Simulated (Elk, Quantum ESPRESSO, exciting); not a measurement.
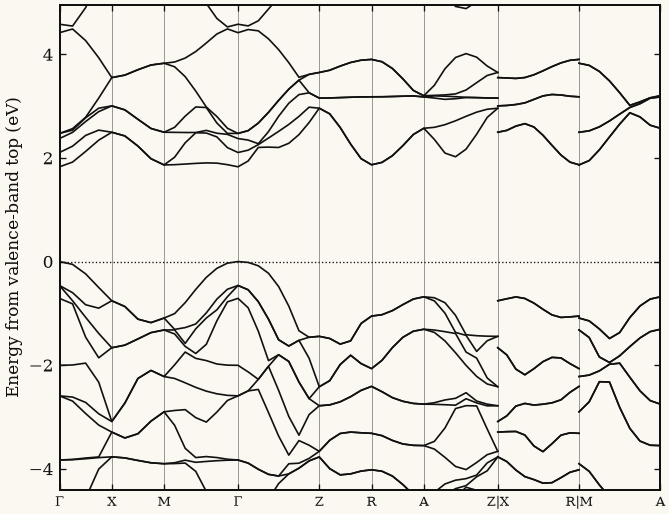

Band structure. Energies are counted from the top of the valence band.

Question: Which system does the plot belong to?
A. Al, space group P6/mmm (No. 191), 2 atoms in the cell (a = 4.492 Å, c = 2.723 Å (hexagonal axes)); AM05
B. rutile TiO₂, space group P4_2/mnm (No. 136), 6 atoms in the cell (a = 4.600 Å, c = 2.959 Å (tetragonal axes)); PBEsol
C. rocksalt MgS, space group Fm-3m (No. 225), 2 atoms in the primitive cell (cubic a = 5.203 Å); PBEsol

Answer: B. The bands leave a gap. The gap along this path is 1.83 eV and direct: both edges lie at Γ. At M the lowest conduction band lies only 0.04 eV higher. The top valence level at Γ is a single band, not degenerate (spin aside). The top valence band spans 1.6 eV and the lowest conduction band 1.1 eV. A primitive tetragonal lattice: the path Γ–X–M–Γ–Z–R–A–Z|X–R|M–A runs through the special points of its Brillouin zone.

Quantum ESPRESSO; PBEsol, GBRV 1.5 PBEsol, no spin polarisation, no spin-orbit coupling, 6×6×9 k mesh, 612 eV cutoff, Fermi-Dirac smearing of 0.05 eV.

LDA, GGA and most meta-GGA functionals understate gaps. The cell is a database's computed one.

Cost: 3 timed runs behind this (inputs of 2 to 6 atoms) took 8.9 to 98 s of wall time each, on 1 to 4 threads or MPI ranks of various Arm Neoverse and Intel Xeon processors. The hosts were shared, so the times are rough. The version of Quantum ESPRESSO was 7.5.
